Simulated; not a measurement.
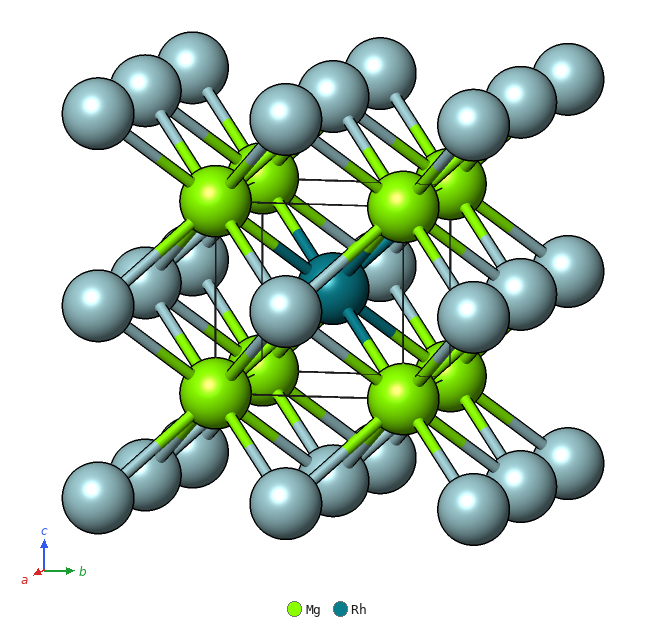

We look at a ball-and-stick model of the crystal slightly off an axis. The conventional unit cell is drawn as a box. Every bond is drawn to its end, so some atoms lie outside the box, in fainter colours.

MgRh, caesium chloride (CsCl, B2) type, space group Pm-3m (No. 221), a = 3.122 Å, b = 3.122 Å, c = 3.122 Å, α = 90.00°, β = 90.00°, γ = 90.00°. The structure was taken from a structure as deposited in the Crystallography Open Database. Earlier steps of the study may have refined or changed the cell and positions. A calculation with the program used it as input.

This one geometry was computed with an electronic-structure code (DFT, plane waves, PAW) at four levels of theory: LDA, PBE with spin-orbit coupling, r2SCAN and PBE.

Q: Which level gives the highest pressure at this volume, and what does that say about its equilibrium volume?

A: Highest: PBE with spin-orbit coupling (0.0 GPa) and PBE (0.0 GPa), which points to the largest equilibrium volume. Lowest, with the smallest volume: LDA (-8.7 GPa). Levels within 0.5 GPa of each other can't be told apart.

Q: How does the band gap change with the level of theory?

A: All levels give a metal.

Q: Collect the results in a table.

A:
| level | cutoff (eV) | k-mesh of the run's cell | gap (eV) | pressure (GPa) |
| --- | --- | --- | --- | --- |
| LDA | 420 | 14×14×14 | metal | -8.7 |
| PBE with spin-orbit coupling | 420 | 14×14×14 | metal | 0.0 |
| r2SCAN | 500 | 14×14×14 | metal | -3.7 |
| PBE | 420 | 14×14×14 | metal | 0.0 |

Gaps are taken on the k-mesh, the band path or extra points of each run.

Wall times with 2 atoms in the input: PBE single point, 13 s; LDA single point, 14 s; r2SCAN single point, 21 s; PBE single point with spin-orbit coupling, 27 s. They ran on one thread of Arm Neoverse V2. Launch command: `dft run input.yaml --threads 1 --pin off --max-ram 2560MiB --backend cpu --events-out ev --progress --plain --runs-dir out`. This isn't a like-for-like benchmark. The hosts were shared with other jobs. The program was a development build.
